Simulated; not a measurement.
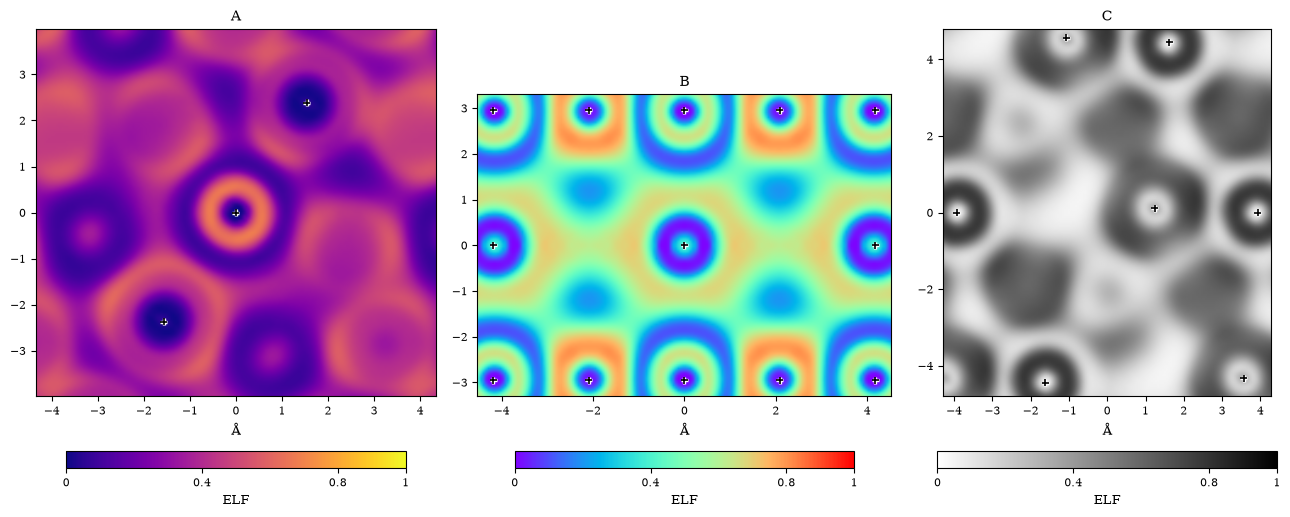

The electron localisation function of 3 systems, each on a plane through atoms (crosses mark nuclei in the plane).

Level of theory: DFT PBE, scalar-relativistic, plane waves, PAW.

System 1: Ti3AlC, the (011) plane of the conventional cell. Space group Pm-3m; a structure from a database of computed crystals, not necessarily the ambient phase; computed without spin polarisation.

```xyz
5
Lattice="4.1789 0.0000 0.0000 0.0000 4.1789 0.0000 0.0000 0.0000 4.1789" Properties=species:S:1:pos:R:3 pbc="T T T"
Ti    2.0894    0.0000    2.0894
Ti    0.0000    2.0894    2.0894
Ti    2.0894    2.0894    0.0000
Al    0.0000    0.0000    0.0000
C     2.0894    2.0894    2.0894
```

System 2: NbAs2, the (110) plane of the conventional cell. Space group C2/m.

System 3: Ti7Ge16 (cell with a defect), the (001) plane of the calculation cell. Computed without spin polarisation.

```yaml
crystal:
  lattice:
    - [-5.07056, -4.41384, -4.33067]
    - [5.07056, 4.41384, -4.33067]
    - [5.07056, -4.41384, 4.33067]
  atoms:
    - { symbol: Ti, position: [0.00000, 0.50000, 0.50000] }
    - { symbol: Ti, position: [0.50000, 0.75313, 0.25313] }
    - { symbol: Ti, position: [0.50000, 0.24687, 0.74687] }
    - { symbol: Ti, position: [0.99897, 0.61708, 0.12509] }
    - { symbol: Ti, position: [0.00103, 0.12613, 0.61812] }
    - { symbol: Ti, position: [0.50801, 0.38292, 0.38188] }
    - { symbol: Ti, position: [0.49199, 0.87387, 0.87491] }
    - { symbol: Ge, position: [0.32948, 0.32948, 0.00000] }
    - { symbol: Ge, position: [0.33309, 0.83309, 0.50000] }
    - { symbol: Ge, position: [0.82434, 0.07855, 0.24692] }
    - { symbol: Ge, position: [0.83163, 0.57742, 0.75308] }
    - { symbol: Ge, position: [0.67052, 0.67052, 0.00000] }
    - { symbol: Ge, position: [0.66691, 0.16691, 0.50000] }
    - { symbol: Ge, position: [0.17566, 0.42258, 0.25421] }
    - { symbol: Ge, position: [0.16837, 0.92145, 0.74579] }
    - { symbol: Ge, position: [0.17234, 0.54622, 0.87816] }
    - { symbol: Ge, position: [0.16509, 0.04068, 0.35911] }
    - { symbol: Ge, position: [0.66805, 0.29418, 0.12184] }
    - { symbol: Ge, position: [0.68157, 0.80599, 0.64089] }
    - { symbol: Ge, position: [0.83491, 0.19401, 0.87559] }
    - { symbol: Ge, position: [0.82766, 0.70582, 0.37387] }
    - { symbol: Ge, position: [0.31843, 0.95932, 0.12441] }
    - { symbol: Ge, position: [0.33195, 0.45378, 0.62613] }
```

### Which map belongs to which system?

Panel A is system 3, Ti7Ge16: the plane holds Ti and Ge. Panel B is system 1, Ti3AlC: the plane holds Ti, Al and C. Ti–C (2.09 Å): the ELF peaks at about 0.75 in the valence shell of C, 0.7 Å from its nucleus, and is about 0.20 at the midpoint. Panel C is system 2, NbAs2: the plane holds Nb and As. Nb–As (2.69 Å): the ELF is about 0.55 at the midpoint.

Wall-clock times: PBE single point (5 atoms), 3.6 s on one thread of Intel Xeon Platinum 8488C (Sapphire Rapids); PBE cell relaxation (6 atoms), 90 s on 2 threads of Intel Xeon 6975P-C (Granite Rapids); PBE relaxation (23 atoms), 3.7 min on 4 threads of Arm Neoverse V2. Launch command of the longest: `dft run input.yaml --threads 4 --pin off --max-ram 10240MiB --backend cpu --events-out ev --progress --plain --runs-dir out`. Each time covers all that its run computed. The hosts were shared with other jobs. The program was a development build.
